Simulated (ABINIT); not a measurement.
# Optical-spectrum calculation of BaTiO3 (part 1 of 2)

The run: optical-spectrum calculation of BaTiO3 (P4mm, 5 atoms in the cell). Method and program: Kohn-Sham DFT of a periodic cell, PBE, PseudoDojo NC SR PBE v0.4.1 standard, no spin polarisation (ABINIT 10.8.3).

The structure derives from an entry of the Crystallography Open Database.

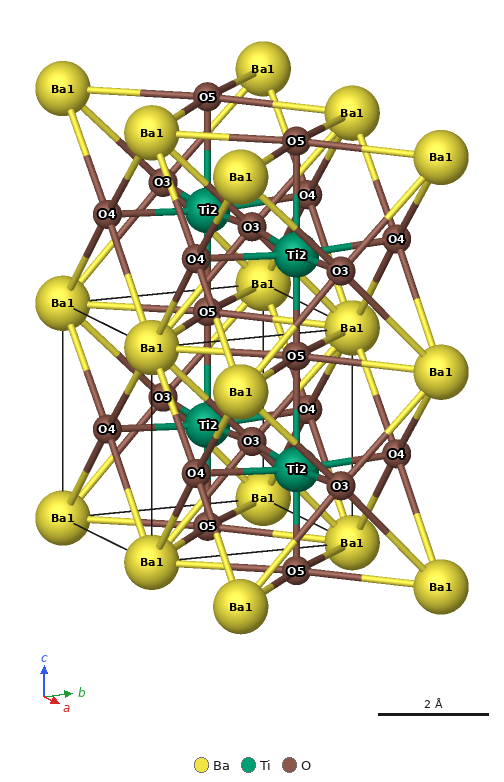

Figure 1. The input geometry (ball-and-stick view of the cell of the calculation, repeated 2 × 1 × 2, seen slightly off an axis; atoms are numbered from 1 in the order of the input). An atom can appear more than once, as a periodic image.

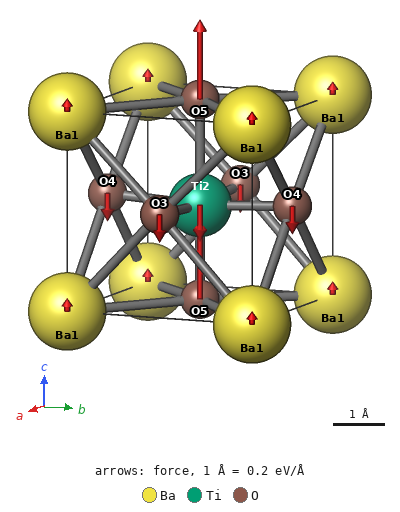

Figure 2. Forces on the atoms as red arrows (ball-and-stick view of the cell of the calculation, seen slightly off an axis; atoms are numbered from 1 in the order of the input). The largest act on O5 (0.32 eV/Å); Ti2 (0.15 eV/Å); O3, O4 (0.11 eV/Å). The geometry is not a stationary point of this energy.

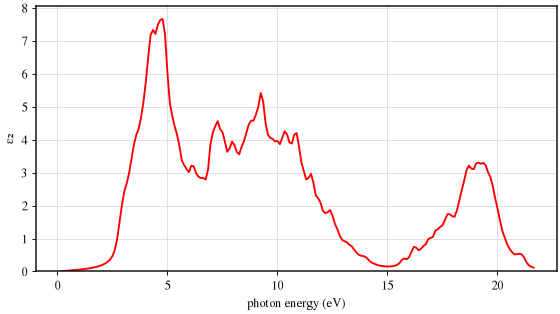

Figure 3. Imaginary part of the dielectric function (first component that the program prints). The highest peak, 7.7, lies at 4.79 eV.

The input that produced these results follows, with the program's output.

## Input file
```
# Datasets
ndtset 3

# Pseudopotentials
pp_dirpath "./"
pseudos "Ba.upf, Ti.upf, O.upf"

# Structure
acell 7.5585265533 7.5585265533 7.5929195687
rprim
     1.0000000000     0.0000000000     0.0000000000
     0.0000000000     1.0000000000     0.0000000000
     0.0000000000     0.0000000000     1.0000000000
ntypat 3
znucl 56 22 8
natom 5
typat 1 2 3 3 3
xred
            0.0            0.0            0.0
            1/2            1/2   0.4900000000
            0.0            1/2   0.5170000000
            1/2            0.0   0.5170000000
            1/2            1/2   0.0190000000

# Plane-wave basis
ecut 35.0

# k points
ngkpt 8 8 8
nshiftk 1
shiftk 0.5 0.5 0.5
istwfk *1

# Exchange and correlation
ixc 11

# Bands and occupations
occopt 1

# SCF cycle
nstep 80
diemac 6.0

# Output
iomode 3
prteig 0
prtebands 0

# Dataset 1: ground state
nband1 20
tolvrs1 1.0e-12
prtden1 1
prtwf1 0
kptopt1 1

# Dataset 2: empty bands at fixed density
iscf2 -2
getden2 1
nband2 30
nbdbuf2 4
tolwfr2 1.0e-12
nstep2 120
prtden2 0
kptopt2 1

# Dataset 3: wave functions and velocity matrix elements in the full zone
optdriver3 8
wfk_task3 "wfk_optics_fullbz"
getwfk3 2
nband3 26
kptopt3 1
prtevk3 1
inclvkb3 2
```

## File optic.abi
```
&FILES
 ddkfile_1 = 'runo_DS3_1_EVK.nc',
 ddkfile_2 = 'runo_DS3_2_EVK.nc',
 ddkfile_3 = 'runo_DS3_3_EVK.nc',
 wfkfile = 'runo_DS3_WFK.nc'
/
&PARAMETERS
 broadening = 0.005512,
 domega = 0.002,
 maxomega = 0.8,
 scissor = 0.018375,
 tolerance = 0.002
/
&COMPUTATIONS
 num_lin_comp = 2,
 lin_comp = 11,33,
 num_nonlin_comp = 2,
 nonlin_comp = 333,311
/
```

Launched with:
```bash
abinit run.abi > log 2>&1
optic optic.abi > optic.log 2>&1
```

## The program's output
```
.Version 10.8.3 of ABINIT
 DATASET    1 : space group P4 m m (# 99); Bravais tP (primitive tetrag.)
================================================================================
 Values of the parameters that define the memory need for DATASET  1.
     intxc =       0    ionmov =       0      iscf =       7    lmnmax =       6
     lnmax =       6     mgfft =      45  mpssoang =       3    mqgrid =    3001
     natom =       5  nloc_mem =       1    nspden =       1   nspinor =       1
    nsppol =       1      nsym =       8    n1xccc =    2501    ntypat =       3
    occopt =       1   xclevel =       2
       mpw =        4316          nfft =       91125          nkpt =          40
================================================================================
================================================================================

 DATASET    2 : space group P4 m m (# 99); Bravais tP (primitive tetrag.)
================================================================================
 Values of the parameters that define the memory need for DATASET  2.
     intxc =       0    ionmov =       0      iscf =      -2    lmnmax =       6
     lnmax =       6     mgfft =      45  mpssoang =       3    mqgrid =    3001
     natom =       5  nloc_mem =       1    nspden =       1   nspinor =       1
    nsppol =       1      nsym =       8    n1xccc =    2501    ntypat =       3
    occopt =       1   xclevel =       2
       mpw =        4316          nfft =       91125          nkpt =          40
================================================================================
================================================================================

 DATASET    3 : space group P4 m m (# 99); Bravais tP (primitive tetrag.)
================================================================================
 Values of the parameters that define the memory need for DATASET  3.
     intxc =       0    ionmov =       0      iscf =       7    lmnmax =       6
     lnmax =       6     mgfft =      45  mpssoang =       3    mqgrid =    3001
     natom =       5  nloc_mem =       1    nspden =       1   nspinor =       1
    nsppol =       1      nsym =       8    n1xccc =    2501    ntypat =       3
    occopt =       1   xclevel =       2
       mpw =        4316          nfft =       91125          nkpt =          40
================================================================================
================================================================================

--------------------------------------------------------------------------------
------------- Echo of variables that govern the present computation ------------
--------------------------------------------------------------------------------
 -outvars: echo values of preprocessed input variables --------
            acell      7.5585265533E+00  7.5585265533E+00  7.5929195687E+00 Bohr
              amu      1.37327000E+02  4.78800000E+01  1.59994000E+01
           diemac      6.00000000E+00
             ecut      3.50000000E+01 Hartree
           getden1          0
           getden2          1
           getden3          0
           getwfk1          0
           getwfk2          0
           getwfk3          2
             iscf1          7
             iscf2         -2
             iscf3          7
              ixc          11
           jdtset        1    2    3
         kptrlatt        8    0    0      0    8    0      0    0    8
          kptrlen      6.04682124E+01
            natom           5
            nband1         20
            nband2         30
            nband3         26
           nbdbuf1          0
           nbdbuf2          4
           nbdbuf3          0
           ndtset           3
            ngfft          45      45      45
             nkpt          40
            nstep1         80
            nstep2        120
            nstep3         80
             nsym           8
           ntypat           3
        optdriver1          0
        optdriver2          0
        optdriver3          8
           prtden1          1
           prtden2          0
           prtden3          1
        prtebands           0
           prteig           0
           prtevk1          0
           prtevk2          0
           prtevk3          1
            prtwf1          0
            prtwf2          1
            prtwf3          1
           shiftk      5.00000000E-01  5.00000000E-01  5.00000000E-01
          spgroup          99
           tolvrs1     1.00000000E-12
           tolvrs2     0.00000000E+00
           tolvrs3     0.00000000E+00
           tolwfr1     0.00000000E+00
           tolwfr2     1.00000000E-12
           tolwfr3     0.00000000E+00
            typat      1  2  3  3  3
         wfk_task1          0
         wfk_task2          0
         wfk_task3          7
           xangst      0.0000000000E+00  0.0000000000E+00  0.0000000000E+00
                       1.9998999986E+00  1.9998999986E+00  1.9688199987E+00
                       0.0000000000E+00  1.9998999986E+00  2.0773059986E+00
                       1.9998999986E+00  0.0000000000E+00  2.0773059986E+00
                       1.9998999986E+00  1.9998999986E+00  7.6341999948E-02
            xcart      0.0000000000E+00  0.0000000000E+00  0.0000000000E+00
                       3.7792632767E+00  3.7792632767E+00  3.7205305887E+00
                       0.0000000000E+00  3.7792632767E+00  3.9255394170E+00
                       3.7792632767E+00  0.0000000000E+00  3.9255394170E+00
                       3.7792632767E+00  3.7792632767E+00  1.4426547181E-01
             xred      0.0000000000E+00  0.0000000000E+00  0.0000000000E+00
                       5.0000000000E-01  5.0000000000E-01  4.9000000000E-01
                       0.0000000000E+00  5.0000000000E-01  5.1700000000E-01
                       5.0000000000E-01  0.0000000000E+00  5.1700000000E-01
                       5.0000000000E-01  5.0000000000E-01  1.9000000000E-02
            znucl       56.00000   22.00000    8.00000

================================================================================

 chkinp: Checking input parameters for consistency, jdtset=   1.

 chkinp: Checking input parameters for consistency, jdtset=   2.

 chkinp: Checking input parameters for consistency, jdtset=   3.

================================================================================
== DATASET  1 ==================================================================

--- !DatasetInfo
iteration_state: {dtset: 1, }
dimensions: {natom: 5, nkpt: 40, mband: 20, nsppol: 1, nspinor: 1, nspden: 1, mpw: 4316, }
cutoff_energies: {ecut:  35.0, pawecutdg:  -1.0, }
electrons: {nelect:   4.00000000E+01, charge:   0.00000000E+00, occopt:   1.00000000E+00, tsmear:   1.00000000E-02, }
meta: {optdriver: 0, ionmov: 0, optcell: 0, iscf: 7, paral_kgb: 0, }
...

 Exchange-correlation functional for the present dataset will be:
  GGA: Perdew-Burke-Ernzerhof functional - ixc=11
  J.P.Perdew, K.Burke, M.Ernzerhof, PRL 77, 3865 (1996)

 Real(R)+Recip(G) space primitive vectors, cartesian coordinates (Bohr,Bohr^-1):
 R(1)=  7.5585266  0.0000000  0.0000000  G(1)=  0.1323009  0.0000000  0.0000000
 R(2)=  0.0000000  7.5585266  0.0000000  G(2)=  0.0000000  0.1323009  0.0000000
 R(3)=  0.0000000  0.0000000  7.5929196  G(3)=  0.0000000  0.0000000  0.1317016
 Unit cell volume ucvol=  4.3379355E+02 bohr^3
 Angles (23,13,12)=  9.00000000E+01  9.00000000E+01  9.00000000E+01 degrees

 getcut: wavevector=  0.0000  0.0000  0.0000  ngfft=  45  45  45
         ecut(hartree)=     35.000   => boxcut(ratio)=   2.17593

--- Pseudopotential description ------------------------------------------------
- pspini: atom type   1  psp file is ./Ba.upf
  56.00000  10.00000  171031                  znucl, zion, pspdat
12 -101130 2 -1 1958                          pspcod,pspxc,lmax,lloc,mmax
     nproj     2     2     2

- pspini: atom type   2  psp file is ./Ti.upf
  22.00000  12.00000  171031                  znucl, zion, pspdat
12 -101130 2 -1 1586                          pspcod,pspxc,lmax,lloc,mmax
     nproj     2     2     2

- pspini: atom type   3  psp file is ./O.upf
   8.00000   6.00000  171031                  znucl, zion, pspdat
12 -101130 2 -1 936                           pspcod,pspxc,lmax,lloc,mmax
     nproj     2     2     1

   2.40077252E+03                                ecore*ucvol(ha*bohr**3)
--------------------------------------------------------------------------------

================================================================================

--- !BeginCycle
iteration_state: {dtset: 1, }
solver: {iscf: 7, nstep: 80, nline: 4, wfoptalg: 0, }
tolerances: {tolvrs: 1.00E-12, }
...
```
